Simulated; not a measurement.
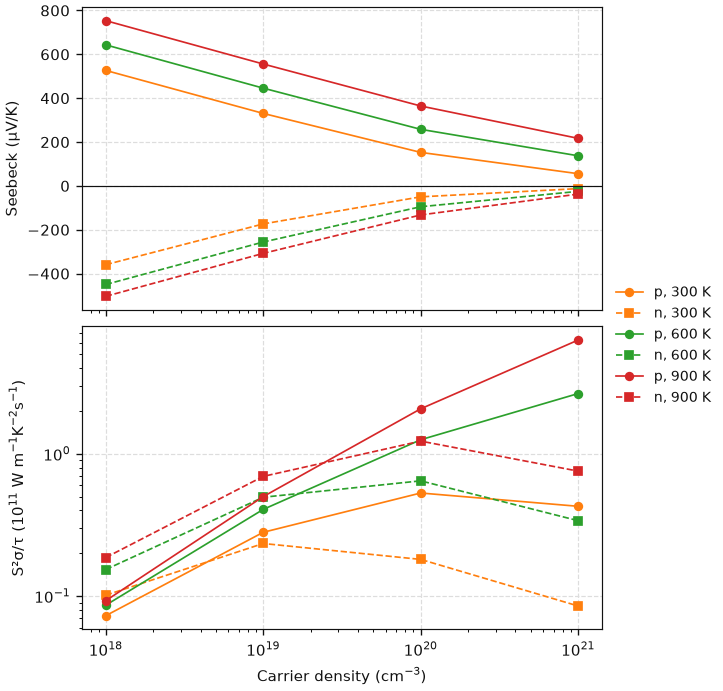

Seebeck coefficient and power factor over the relaxation time against doping (rigid bands, constant relaxation time, mean of three directions).

The material is MgO, space group P6_3/mmc, 4 atoms in the cell.

Method: DFT PBE, scalar-relativistic, plane waves, PAW, no spin polarisation, 6×6×6 k mesh, 420 eV cutoff.

### What are the Seebeck coefficients at 300 K and 10¹⁹ cm⁻³, and what do they say about the bands?

At 300 K and 10¹⁹ cm⁻³ the Seebeck coefficient is 330 μV/K for holes and −173 μV/K for electrons; the larger size for holes shows the larger density-of-states mass of the valence band.

### Which case has the largest power factor over τ?

The largest power factor over τ is for p type at 10²¹ cm⁻³ and 900 K, about 6.3 × 10¹¹ W m⁻¹ K⁻² s⁻¹.

### How does the Seebeck coefficient move with doping and temperature?

At 300 K it goes from 527 to 56 μV/K for holes and from −359 to −12 μV/K for electrons between 10¹⁸ cm⁻³ and 10²¹ cm⁻³, so its size falls as carriers are added. At 10¹⁹ cm⁻³ the hole value goes from 330 to 556 μV/K on heating to 900 K.

The bands are interpolated from a finite k mesh, so the values are approximate.

Timing: the run behind this (4 atoms in its input, 2 SCF iterations) took 2.6 min (wall time) on one thread of Intel Xeon Platinum 8488C (Sapphire Rapids), with a peak memory of 1.1 GiB. Command: `dft run input.yaml --threads 1 --pin off --max-ram 3072MiB --backend cpu --events-out ev --progress --plain --runs-dir out`. The host was shared with other jobs. The program was a development build.
